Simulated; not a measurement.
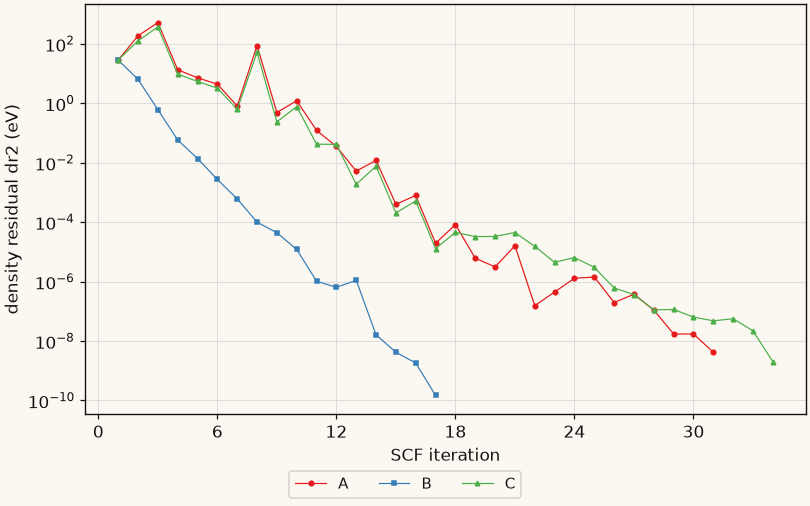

Convergence of one system under several settings.
System: Mo$_{3}$P (I-42m, 16 atoms in the cell).
Method: DFT, PBE+U, PAW, plane waves, scalar-relativistic; cutoff 420 eV, 3×3×2 k-mesh, Fermi–Dirac smearing of 0.02 eV, collinear spins, U = 1.1 eV on Mo d.
Iteration limit: 60.

A: Anderson, beta 0.8, history 12, no preconditioner
B: Broyden, beta 0.7, preconditioner ldos
C: Broyden, beta 0.7, history 8, no preconditioner

### How did each run end?

Run B converged in 17 iterations. Run A converged in 31 iterations. Run C converged in 34 iterations.

### Which is quickest by iteration count?

Run B (Broyden, beta 0.7, preconditioner ldos), with 17 against 31 for the next.

The converged runs agree in energy within 1 meV per atom.

Timing: 3 timed runs behind this (inputs of 16 atoms) took 58 to 98 s of wall time each, on 2 threads of Arm Neoverse V1. The hosts were shared, and the program was a development build.
